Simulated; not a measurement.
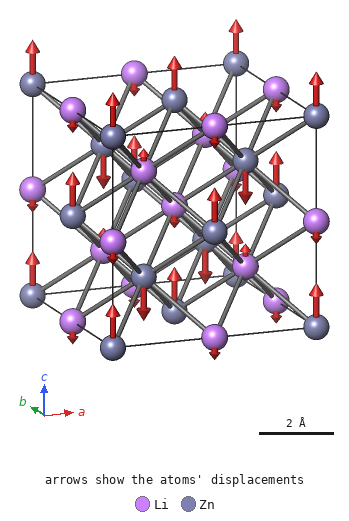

The lowest optical mode of a crystal of LiZn, space group Fd-3m (No. 227), at the zone centre. Displacements are drawn as red arrows; their common scale and sign are arbitrary. Style: ball-and-stick. Shown: the conventional cell (4 times the calculation's cell), slightly off an axis. Lengths and directions refer to the drawn axes.

Method: DFT LDA, scalar-relativistic, plane waves, PAW.

Input
```yaml
crystal:
  lattice:
    - [0.0, 2.9708819407, 2.9708819407]
    - [2.9708819407, 0.0, 2.9708819407]
    - [2.9708819407, 2.9708819407, 0.0]
  atoms:
    - { symbol: Li, position: [0.5, 0.5, 0.5] }
    - { symbol: Li, position: [0.75, 0.75, 0.75] }
    - { symbol: Zn, position: [0.0, 0.0, 0.0] }
    - { symbol: Zn, position: [0.25, 0.25, 0.25] }
basis:
  ecutwfc: 420
kpoints:
  mp_grid: { grid: [12, 12, 12] }
hamiltonian:
  xc: lda
scf:
  occupations: { method: fermi_dirac, width: 0.15 }
output:
  eigenvalues: true
phonons:
  method: dfpt
  eigenvectors: true
```

Run as
```bash
dft run input.yaml --threads 1 --pin off --max-ram 3072MiB --backend cpu --events-out ev --progress --plain --runs-dir out
```

The frequencies depend somewhat on the k-mesh and the smearing.

Question: Is the structure stable against all modes at this point?

Answer: Yes: this softest mode has a real frequency, and so have all others here. That speaks for this wave vector alone: the rest of the zone wasn't checked in this run. This is the T₂g mode (triply degenerate; one member of the set is drawn) at 157 cm⁻¹, the lowest optical level, Raman-active by symmetry. All motion is along c; atoms of one kind move against one another, with no net shift of any sublattice; the kinetic energy is shared as Zn 99 %, Li 1 %.

Timing: a run of the LDA phonon calculation behind this took 41 s of wall time on one thread of Arm Neoverse V2, with a peak memory of 0.82 GiB. The host was shared, so the time is rough. The program was a development build.
